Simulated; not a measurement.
```
Sn O
1.0
    -4.72127    0.00000    3.19002
     4.72127    0.00000    3.19002
     0.00000    4.72425   -3.19002
Sn O
4 8
Direct
  0.25000 0.75000 0.50000
  0.75000 0.25000 0.50000
  0.50000 0.50000 0.00000
  0.00000 0.00000 0.00000
  0.00050 0.30607 0.30657
  0.50050 0.80607 0.30657
  0.94393 0.74950 0.19343
  0.44393 0.24950 0.19343
  0.55607 0.75050 0.80657
  0.05607 0.25050 0.80657
  0.99950 0.69393 0.69343
  0.49950 0.19393 0.69343
```

Space group P4₂/mnm; a cell that goes back to a database of computed crystals (as listed there, or changed since), not necessarily the ambient phase.

The calculation used DFT LDA, scalar-relativistic, plane waves, PAW.

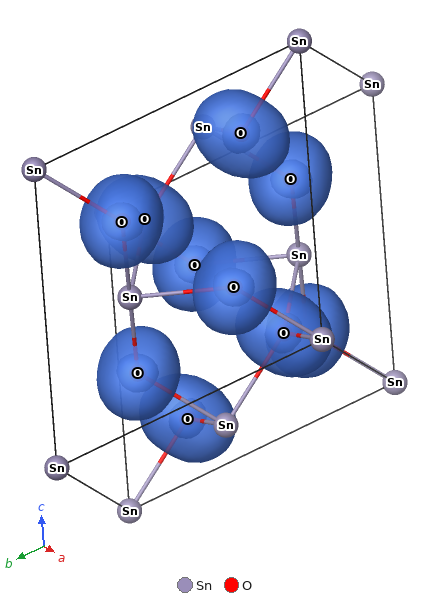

SnO2. Isosurface of the ELF at 0.7 (blue), seen at an oblique angle. Only the valence region is drawn (cores and ρ < 0.01 e/Å³ removed). Sticks mark near contacts.

Core electrons are frozen (PAW), and the valence fields are smoothed inside the atomic spheres.

What do the ELF domains correspond to?

The ELF exceeds this value in eight regions wrapped around O (the valence shell of each), counted in one cell of 12 atoms. Regions shared between cells count once.

Values along some short contacts:
Sn–O (2.04 Å): the ELF peaks at about 0.80 in the valence shell of O, 0.6 Å from its nucleus, and is about 0.25 at the midpoint (no localised pair shows between them).

The LDA cell relaxation behind this (12 atoms in its input) took 3.5 min (wall time) on 2 threads of AMD EPYC (Zen 3), with a peak memory of 0.87 GiB. The command was `dft run input.yaml --threads 2 --pin off --max-ram 5120MiB --backend cpu --events-out ev --progress --plain --runs-dir out`. The host was shared with other jobs. The program was a development build.
